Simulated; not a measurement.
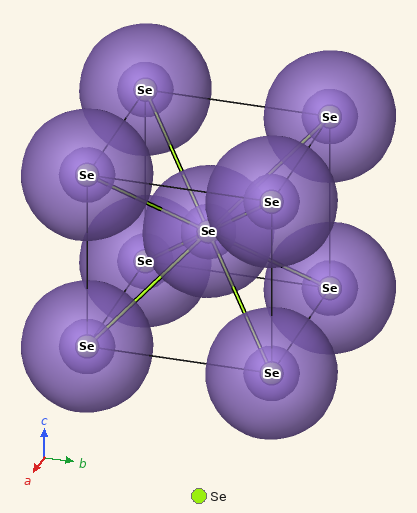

Figure. Se. Isosurface of the electron localisation function at 0.6 (purple), seen at an oblique angle. Only the valence region is drawn (cores and ρ < 0.01 e/Å³ removed). Sticks mark near contacts.

Space group Im-3m; a cell that goes back to a database of computed crystals (as listed there, or changed since), not necessarily the ambient phase.

All numbers below come from DFT r2SCAN, scalar-relativistic, plane waves, PAW.

Core electrons are frozen (PAW), and the valence fields are smoothed inside the atomic spheres.

> What do the ELF domains correspond to?

The surface consists of two regions wrapped around Se (the valence shell of each), counted in one cell of 2 atoms. Regions shared between cells count once.

Values along some short contacts:
Se–Se (2.98 Å): the ELF is about 0.35 at the midpoint.

> Does the calculation make it a metal, or give it a gap?

It is gapless in this calculation (a metal or semimetal).

The r2SCAN cell relaxation behind this took 35 s (wall time) on one thread of Arm Neoverse V1, with a peak memory of 0.43 GiB. Command: `dft run input.yaml --threads 1 --pin off --max-ram 2560MiB --backend cpu --events-out ev --progress --plain --runs-dir out`. The host was shared, and the program was a development build.
